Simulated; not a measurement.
Given this structure:

```yaml
crystal:
  lattice:
    - [3.00730, 0.00000, 0.00000]
    - [0.00000, 3.00730, 0.00000]
    - [0.00000, 0.00000, 3.00730]
  atoms:
    - { symbol: Mn, position: [0.00000, 0.00000, 0.00000] }
    - { symbol: V, position: [0.50000, 0.50000, 0.50000] }
```

Work out the structure from the coordinates.

Answer. The structure is one of MnV. Space group: Pm-3m (No. 221). Lattice: primitive cubic. In terms of structure types, this is caesium chloride (CsCl, B2) type. It has 2 atoms to the cell (1 Mn, 1 V). The neighbours of Mn are eight V in a cubic arrangement at 2.60 Å. Each V has eight Mn in a cubic arrangement at 2.60 Å. Some metal-metal contacts may not be counted. The bonds build a three-dimensional framework.

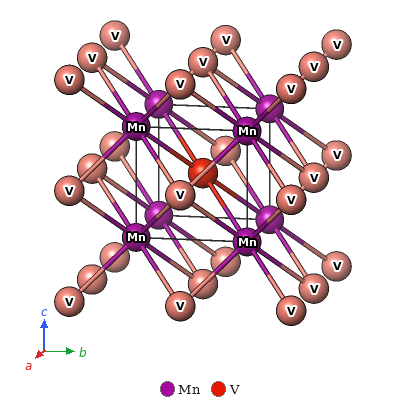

The figure gives a ball-and-stick picture of the atoms, viewed slightly off an axis. The conventional unit cell is drawn as a box. Bonded neighbours in the next cells are drawn too, in fainter colours.

The initial geometry was a structure based on an entry of the Crystallography Open Database. The cell was then strained or its atoms displaced on purpose. The program was used for an electronic-structure calculation on it.

Time and hardware: a run of the r2SCAN single point behind this (2 atoms in its input) took 32 s of wall time on one thread of Arm Neoverse V2. The command was `dft run input.yaml --threads 1 --pin off --max-ram 2560MiB --backend cpu --events-out ev --progress --plain --runs-dir out`. The host was shared with other jobs. The program was a development build.
